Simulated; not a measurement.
System: Ti₂Co, space group Fd-3m (No. 227).

Structure:
```xyz
6
Lattice="0.0000 3.3650 3.3650 3.3650 0.0000 3.3650 3.3650 3.3650 0.0000" Properties=species:S:1:pos:R:3 pbc="T T T"
Ti    0.8413    0.8413    0.8413
Ti    0.8413    2.5238    2.5238
Ti    2.5238    2.5238    0.8413
Ti    2.5238    0.8413    2.5238
Co    3.3650    3.3650    3.3650
Co    5.0475    5.0475    5.0475
```

Input of one of the runs behind the figure:
```
crystal:
  lattice:
    - [0.0, 3.365, 3.365]
    - [3.365, 0.0, 3.365]
    - [3.365, 3.365, 0.0]
  atoms:
    - { symbol: Ti, position: [0.125, 0.125, 0.125] }
    - { symbol: Ti, position: [0.625, 0.125, 0.125] }
    - { symbol: Ti, position: [0.125, 0.125, 0.625] }
    - { symbol: Ti, position: [0.125, 0.625, 0.125] }
    - { symbol: Co, position: [0.5, 0.5, 0.5], spin: 3.0 }
    - { symbol: Co, position: [0.75, 0.75, 0.75], spin: 3.0 }
basis:
  ecutwfc: 500
kpoints:
  mp_grid: { grid: [10, 10, 10] }
hamiltonian:
  xc: r2scan
scf:
  occupations: { method: gaussian, width: 0.1 }
  lower_state_search: "off"
output:
  forces: true
  stress: true
  eigenvalues: true
  populations: true
  write_density: true
  write_potential: true
  elf: true
  volumetric_format: npy
magnetization:
  spin_polarized: true
relax:
  adjacent_minimum: "off"
  f_tol: 0.01
  max_steps: 60
  cell: { stress_tol: 0.05 }
```

Launched with:
```bash
dft run input.yaml --threads 1 --pin off --max-ram 2560MiB --backend cpu --events-out ev --progress --plain --runs-dir out
```

Method: several magnetic starts of one crystal ranked with cell and atoms relaxed in each order, signs over the magnetic atoms (u up, d down); plane-wave DFT of a periodic cell. Level: r2SCAN.

- cell charge: 0 e
- exact exchange fraction: 0
- potentials: PAW default
- wave cutoff: 500 eV
- k mesh: 10x10x10
- occupation rule: Gaussian
- occupation width: 0.1 eV

Key: 1 = non-magnetic; 2 = ferromagnetic; 3 = antiferromagnetic (signs ud).

What does the calculation give for the energy above the lowest of each magnetic start?

Among these starts the lowest is no. 2; the next, no. 3, is 38 meV/atom higher.

| magnetic start | energy above the lowest (meV/atom) | largest site moment (μB) | final order |
| --- | --- | --- | --- |
| no. 1 | 117 | 0.000 | non-magnetic |
| no. 2 | 0 | 1.764 | ferromagnetic |
| no. 3 | 38 | 1.872 | antiferromagnetic |

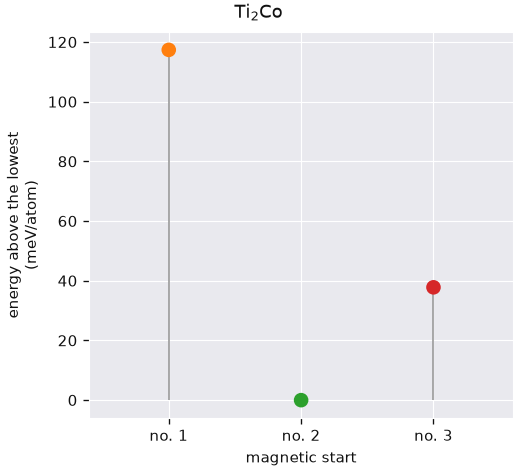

Limits of the calculation: the state may not be the lowest.

Timing: 3 timed runs behind this (r2SCAN cell relaxation; inputs of 6 atoms) took 2.6 to 6.9 min of wall time each, on one thread of virtual AMD Turin (Zen 5). The hosts were shared, and the program was a development build.
